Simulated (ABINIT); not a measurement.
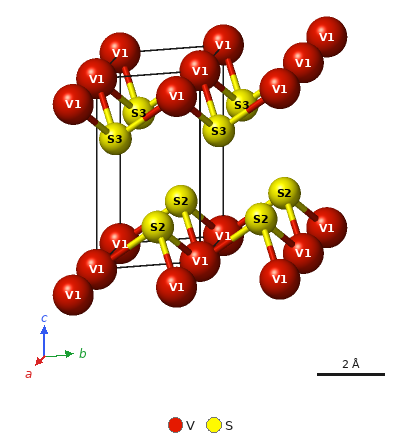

Fig. 1: The input geometry (ball-and-stick view of the cell of the calculation, repeated 2 × 2 × 1, seen slightly off an axis; atoms are numbered from 1 in the order of the input). Near neighbours in the crystal (not all of them lie inside the picture): V has 6 S at 2.36 Å; S has 3 V at 2.36 Å.

# VS2: hubbard response calculation (part 1 of 4)

System: VS2 (3 atoms in the cell).
Method: Kohn-Sham DFT of a periodic cell, PBEsol, DFT+U, JTH PAW PBE v2.0, spin-polarised (ABINIT 10.8.3).

The structure derives from a Materials Project entry.

### Input file
```
# Datasets
ndtset 3

# Pseudopotentials
pp_dirpath "./"
pseudos "V.GGA_PBE-JTH.xml, S.GGA_PBE-JTH.xml"

# Structure
acell 3*1.0
rprim
     6.1787717992     0.0000000000     0.0000000000
    -3.0893858997     5.3509733423     0.0000000000
     0.0000000000     0.0000000000    11.2118807230
ntypat 2
znucl 23 16
natom 3
typat 1 2 2
xred
            0.0            0.0            0.0
            1/3            2/3   0.2393766700
            2/3            1/3   0.7606233300

# Plane-wave basis
ecut 15.0
pawecutdg 30.0

# k points
kptopt 2
ngkpt 4 4 2
nshiftk 1
shiftk 0.0 0.0 0.0

# Exchange and correlation
ixc -116133

# Bands and occupations
nband 17
occopt 3
tsmear 0.05 eV

# Spin
nsppol 2
spinat
     0.0000000000     0.0000000000     2.0000000000
     0.0000000000     0.0000000000     0.0000000000
     0.0000000000     0.0000000000     0.0000000000
nsym 1

# DFT+U
usepawu 1
lpawu 2 -1
upawu 0.0 0.0 eV
jpawu 0.0 0.0 eV
dmatpuopt 2

# SCF cycle
nstep 120
tolvrs 1.0e-9

# Output
prteig 0
prtebands 0
prtden 0
prtwf 0

# Linear response
irdwfk 1
macro_uj 1
pawujat 1
pawujv1 -0.1 eV
pawujv2 0.05 eV
pawujv3 0.1 eV
```

### File gs.abi
```
# Pseudopotentials
pp_dirpath "./"
pseudos "V.GGA_PBE-JTH.xml, S.GGA_PBE-JTH.xml"

# Structure
acell 3*1.0
rprim
     6.1787717992     0.0000000000     0.0000000000
    -3.0893858997     5.3509733423     0.0000000000
     0.0000000000     0.0000000000    11.2118807230
ntypat 2
znucl 23 16
natom 3
typat 1 2 2
xred
            0.0            0.0            0.0
            1/3            2/3   0.2393766700
            2/3            1/3   0.7606233300

# Plane-wave basis
ecut 15.0
pawecutdg 30.0

# k points
kptopt 2
ngkpt 4 4 2
nshiftk 1
shiftk 0.0 0.0 0.0

# Exchange and correlation
ixc -116133

# Bands and occupations
nband 17
occopt 3
tsmear 0.05 eV

# Spin
nsppol 2
spinat
     0.0000000000     0.0000000000     2.0000000000
     0.0000000000     0.0000000000     0.0000000000
     0.0000000000     0.0000000000     0.0000000000
nsym 1

# DFT+U
usepawu 1
lpawu 2 -1
upawu 0.0 0.0 eV
jpawu 0.0 0.0 eV
dmatpuopt 2

# SCF cycle
nstep 120
tolvrs 1.0e-9

# Output
prteig 0
prtebands 0
prtden 0
```

Machine: 1 thread of Intel Xeon @ 2.70GHz, 189 GiB of memory available, shared host.

Launch command:
```bash
abinit gs.abi > log 2>&1
ln -s gso_WFK runi_DS1_WFK
ln -s gso_WFK runi_DS2_WFK
ln -s gso_WFK runi_DS3_WFK
abinit run.abi > log 2>&1
lruj runo_DS1_LRUJ.nc runo_DS2_LRUJ.nc runo_DS3_LRUJ.nc > lruj.log 2>&1
```

### Log
```
.Version 10.8.3 of ABINIT
 DATASET    1 : space group P1 (#  1); Bravais aP (primitive triclinic)
================================================================================
 Values of the parameters that define the memory need for DATASET  1.
     intxc =       0    ionmov =       0      iscf =      17    lmnmax =      18
     lnmax =       6     mgfft =      40  mpssoang =       3    mqgrid =    3001
     natom =       3  nloc_mem =       2    nspden =       2   nspinor =       1
    nsppol =       2      nsym =       1    n1xccc =       1    ntypat =       2
    occopt =       3   xclevel =       2
       mpw =        1044          nfft =       23040          nkpt =          20
 PAW method is used; the additional fine FFT grid is defined by:
   mgfftf=        60    nfftf =     61440
================================================================================
================================================================================

 DATASET    2 : space group P1 (#  1); Bravais aP (primitive triclinic)
================================================================================
 Values of the parameters that define the memory need for DATASET  2.
     intxc =       0    ionmov =       0      iscf =      17    lmnmax =      18
     lnmax =       6     mgfft =      40  mpssoang =       3    mqgrid =    3001
     natom =       3  nloc_mem =       2    nspden =       2   nspinor =       1
    nsppol =       2      nsym =       1    n1xccc =       1    ntypat =       2
    occopt =       3   xclevel =       2
       mpw =        1044          nfft =       23040          nkpt =          20
 PAW method is used; the additional fine FFT grid is defined by:
   mgfftf=        60    nfftf =     61440
================================================================================
================================================================================

 DATASET    3 : space group P1 (#  1); Bravais aP (primitive triclinic)
================================================================================
 Values of the parameters that define the memory need for DATASET  3.
     intxc =       0    ionmov =       0      iscf =      17    lmnmax =      18
     lnmax =       6     mgfft =      40  mpssoang =       3    mqgrid =    3001
     natom =       3  nloc_mem =       2    nspden =       2   nspinor =       1
    nsppol =       2      nsym =       1    n1xccc =       1    ntypat =       2
    occopt =       3   xclevel =       2
       mpw =        1044          nfft =       23040          nkpt =          20
 PAW method is used; the additional fine FFT grid is defined by:
   mgfftf=        60    nfftf =     61440
================================================================================
================================================================================

--------------------------------------------------------------------------------
------------- Echo of variables that govern the present computation ------------
--------------------------------------------------------------------------------
 -outvars: echo values of preprocessed input variables --------
            acell      1.0000000000E+00  1.0000000000E+00  1.0000000000E+00 Bohr
              amu      5.09415000E+01  3.20660000E+01
         atvshift1      -0.00367   -0.00367   -0.00367   -0.00367   -0.00367
                        -0.00367   -0.00367   -0.00367   -0.00367   -0.00367
                         0.00000    0.00000    0.00000    0.00000    0.00000
                         0.00000    0.00000    0.00000    0.00000    0.00000
                         0.00000    0.00000    0.00000    0.00000    0.00000
                         0.00000    0.00000    0.00000    0.00000    0.00000
         atvshift2       0.00184    0.00184    0.00184    0.00184    0.00184
                         0.00184    0.00184    0.00184    0.00184    0.00184
                         0.00000    0.00000    0.00000    0.00000    0.00000
                         0.00000    0.00000    0.00000    0.00000    0.00000
                         0.00000    0.00000    0.00000    0.00000    0.00000
                         0.00000    0.00000    0.00000    0.00000    0.00000
         atvshift3       0.00367    0.00367    0.00367    0.00367    0.00367
                         0.00367    0.00367    0.00367    0.00367    0.00367
                         0.00000    0.00000    0.00000    0.00000    0.00000
                         0.00000    0.00000    0.00000    0.00000    0.00000
                         0.00000    0.00000    0.00000    0.00000    0.00000
                         0.00000    0.00000    0.00000    0.00000    0.00000
           diemix      4.50000000E-01
             ecut      1.50000000E+01 Hartree
           irdwfk           1
              ixc     -116133
           jdtset        1    2    3
           kptopt           2
         kptrlatt        4    0    0      0    4    0      0    0    2
          kptrlen      2.24237614E+01
            lpawu           2      -1
         macro_uj        1
            natom           3
            nband          17
        natvshift        5
           ndtset           3
            ngfft          24      24      40
          ngfftdg          32      32      60
             nkpt          20
           nspden           2
           nsppol           2
            nstep         120
             nsym           1
           ntypat           2
           occopt           3
        pawecutdg      3.00000000E+01 Hartree
           pawujv1    -3.6749322176E-03 Hartree
           pawujv2     1.8374661088E-03 Hartree
           pawujv3     3.6749322176E-03 Hartree
         pawxcdev           0
           prtden           0
        prtebands           0
           prteig           0
            prtwf           0
            rprim      6.1787717992E+00  0.0000000000E+00  0.0000000000E+00
                      -3.0893858997E+00  5.3509733423E+00  0.0000000000E+00
                       0.0000000000E+00  0.0000000000E+00  1.1211880723E+01
          spgroup           1
           spinat      0.0000000000E+00  0.0000000000E+00  2.0000000000E+00
                       0.0000000000E+00  0.0000000000E+00  0.0000000000E+00
                       0.0000000000E+00  0.0000000000E+00  0.0000000000E+00
           tolvrs      1.00000000E-09
           tsmear      1.83746611E-03 Hartree
            typat      1  2  2
          usepawu           1
           useylm           1
           xangst      0.0000000000E+00  0.0000000000E+00  0.0000000000E+00
                      -3.5278779125E-11  1.8877420980E+00  1.4202389622E+00
                       1.6348326126E+00  9.4387104899E-01  4.5128328037E+00
            xcart      0.0000000000E+00  0.0000000000E+00  0.0000000000E+00
                      -6.6667230602E-11  3.5673155615E+00  2.6838626719E+00
                       3.0893858996E+00  1.7836577808E+00  8.5280180511E+00
             xred      0.0000000000E+00  0.0000000000E+00  0.0000000000E+00
                       3.3333333333E-01  6.6666666667E-01  2.3937667000E-01
                       6.6666666667E-01  3.3333333333E-01  7.6062333000E-01
            znucl       23.00000   16.00000

================================================================================

 chkinp: Checking input parameters for consistency, jdtset=   1.

 chkinp: Checking input parameters for consistency, jdtset=   2.

 chkinp: Checking input parameters for consistency, jdtset=   3.

================================================================================
== DATASET  1 ==================================================================

--- !DatasetInfo
iteration_state: {dtset: 1, }
dimensions: {natom: 3, nkpt: 20, mband: 17, nsppol: 2, nspinor: 1, nspden: 2, mpw: 1044, }
cutoff_energies: {ecut:  15.0, pawecutdg:  30.0, }
electrons: {nelect:   2.50000000E+01, charge:   0.00000000E+00, occopt:   3.00000000E+00, tsmear:   1.83746611E-03, }
meta: {optdriver: 0, ionmov: 0, optcell: 0, iscf: 17, paral_kgb: 0, }
...

 Real(R)+Recip(G) space primitive vectors, cartesian coordinates (Bohr,Bohr^-1):
 R(1)=  6.1787718  0.0000000  0.0000000  G(1)=  0.1618445  0.0934409  0.0000000
 R(2)= -3.0893859  5.3509733  0.0000000  G(2)=  0.0000000  0.1868819  0.0000000
 R(3)=  0.0000000  0.0000000 11.2118807  G(3)=  0.0000000  0.0000000  0.0891911
 Unit cell volume ucvol=  3.7069217E+02 bohr^3
 Angles (23,13,12)=  9.00000000E+01  9.00000000E+01  1.20000000E+02 degrees

 Coarse grid specifications (used for wave-functions):

 getcut: wavevector=  0.0000  0.0000  0.0000  ngfft=  24  24  40
         ecut(hartree)=     15.000   => boxcut(ratio)=   2.04631

 Fine grid specifications (used for densities):

 getcut: wavevector=  0.0000  0.0000  0.0000  ngfft=  32  32  60
         ecut(hartree)=     30.000   => boxcut(ratio)=   2.10050

--- Pseudopotential description ------------------------------------------------
- pspini: atom type   1  psp file is ./V.GGA_PBE-JTH.xml
 Pseudopotential format is: paw10
 basis_size (lnmax)=  6 (lmn_size= 18), orbitals=   0   0   1   1   2   2
 Spheres core radius: rc_sph= 2.21062609
 Shapefunction is BESSEL type: shapef(r,l)=aa(1,l)*jl(q(1,l)*r)+aa(2,l)*jl(q(2,l)*r)
 Radius for shape functions =  2.01138968
 Compensation charge density is not taken into account in XC energy/potential

- pspini: atom type   2  psp file is ./S.GGA_PBE-JTH.xml
 Pseudopotential format is: paw10
 basis_size (lnmax)=  4 (lmn_size=  8), orbitals=   0   0   1   1
 Spheres core radius: rc_sph= 1.90380259
 Shapefunction is SIN type: shapef(r)=[sin(pi*r/rshp)/(pi*r/rshp)]**2
 Radius for shape functions =  1.40128485
 Compensation charge density is not taken into account in XC energy/potential

   7.17736046E+02                                ecore*ucvol(ha*bohr**3)
--------------------------------------------------------------------------------

-inwffil : will read wavefunctions from disk file runi_DS1_WFK

 ******************************************
 DFT+U Method used: FLL
 ******************************************

================================================================================

--- !BeginCycle
iteration_state: {dtset: 1, }
solver: {iscf: 17, nstep: 120, nline: 4, wfoptalg: 10, }
tolerances: {tolvrs: 1.00E-09, }
...

     iter   Etot(hartree)      deltaE(h)  residm     nres2   difmagsph maxmagsph
 ETOT  1  -92.728789862556    -9.273E+01 3.137E-08 3.357E-02 5.587E-02 5.587E-02
 ETOT  2  -92.728825214765    -3.535E-05 1.393E-07 5.681E-02 2.004E-03 5.787E-02
 ETOT  3  -92.728712364872     1.128E-04 1.671E-05 3.286E-04 1.337E-03 5.654E-02
 ETOT  4  -92.728715881544    -3.517E-06 6.805E-08 4.488E-05 1.809E-04 5.635E-02
 ETOT  5  -92.728715736502     1.450E-07 2.784E-09 1.872E-05 1.774E-04 5.618E-02
 ETOT  6  -92.728715712279     2.422E-08 4.642E-10 7.212E-06 1.171E-04 5.606E-02
 ETOT  7  -92.728715692609     1.967E-08 7.390E-10 3.936E-07 2.019E-04 5.586E-02
 ETOT  8  -92.728715698188    -5.578E-09 2.398E-10 1.176E-06 2.544E-04 5.560E-02
 ETOT  9  -92.728715698747    -5.594E-10 2.297E-10 1.037E-06 2.785E-04 5.533E-02
 ETOT 10  -92.728715701055    -2.308E-09 1.326E-10 8.893E-07 4.082E-04 5.492E-02
 ETOT 11  -92.728715704489    -3.433E-09 1.168E-09 1.519E-07 9.039E-04 5.401E-02
 ETOT 12  -92.728715706920    -2.432E-09 4.596E-10 3.425E-08 6.913E-04 5.332E-02
 ETOT 13  -92.728715707780    -8.598E-10 2.299E-11 2.603E-08 1.750E-04 5.315E-02
 ETOT 14  -92.728715708202    -4.213E-10 7.659E-12 8.622E-09 8.381E-05 5.306E-02
 ETOT 15  -92.728715708632    -4.299E-10 3.498E-11 2.356E-09 2.104E-04 5.285E-02
 ETOT 16  -92.728715708760    -1.283E-10 9.396E-12 9.319E-10 1.085E-04 5.274E-02

 At SCF step   16       nres2   =  9.32E-10 < tolvrs=  1.00E-09 =>converged.

 Cartesian components of stress tensor (hartree/bohr^3)
  sigma(1 1)=  3.01920993E-04  sigma(3 2)= -5.35499490E-12
  sigma(2 2)=  3.01920999E-04  sigma(3 1)=  2.34597270E-11
  sigma(3 3)= -5.62005086E-08  sigma(2 1)=  4.75593286E-12

--- !ResultsGS
iteration_state: {dtset: 1, }
comment   : Summary of ground state results
lattice_vectors:
- [  6.1787718,   0.0000000,   0.0000000, ]
- [ -3.0893859,   5.3509733,   0.0000000, ]
- [  0.0000000,   0.0000000,  11.2118807, ]
lattice_lengths: [   6.17877,    6.17877,   11.21188, ]
lattice_angles: [ 90.000,  90.000, 120.000, ] # degrees, (23, 13, 12)
lattice_volume:   3.7069217E+02
convergence: {deltae: -1.283E-10, res2:  9.319E-10, residm:  9.396E-12, diffor: null, }
etotal    :  -9.27287157E+01
entropy   :   0.00000000E+00
fermie    :   2.24739674E-01
cartesian_stress_tensor: # hartree/bohr^3
- [  3.01920993E-04,   4.75593286E-12,   2.34597270E-11, ]
- [  4.75593286E-12,   3.01920999E-04,  -5.35499490E-12, ]
- [  2.34597270E-11,  -5.35499490E-12,  -5.62005086E-08, ]
pressure_GPa:  -5.9213E+00
xred      :
- [  0.0000E+00,   0.0000E+00,   0.0000E+00,  V]
- [  3.3333E-01,   6.6667E-01,   2.3938E-01,  S]
- [  6.6667E-01,   3.3333E-01,   7.6062E-01,  S]
cartesian_forces: # hartree/bohr
- [  1.68155193E-09,   5.47511195E-10,  -1.07548442E-09, ]
- [ -6.95222353E-10,  -2.40217217E-10,   3.61699376E-04, ]
- [ -9.86329572E-10,  -3.07293978E-10,  -3.61698300E-04, ]
force_length_stats: {min:   2.06979519E-09, max:   3.61699376E-04, mean:   2.41133249E-04, }
...

 Integrated electronic and magnetization densities in atomic spheres:
 ------------------------------------------------------------------------------------------------------------
 Radius=ratsph(iatom), smearing ratsm=  0.0000. Diff(up-dn)=approximate z local magnetic moment.
    Atom    Radius    up_density   dn_density  Total(up+dn)  Diff(up-dn)
    1  V   2.21063     5.613453     5.560709     11.174162     0.052745
    2  S   1.90380     1.772335     1.774940      3.547275    -0.002605
    3  S   1.90380     1.772335     1.774940      3.547275    -0.002605
```

Run time: the ABINIT run behind this (3 atoms in its input) took 5.6 min on one thread of Intel Xeon at 2.7 GHz. The machine was shared with other jobs, which can slow a run.
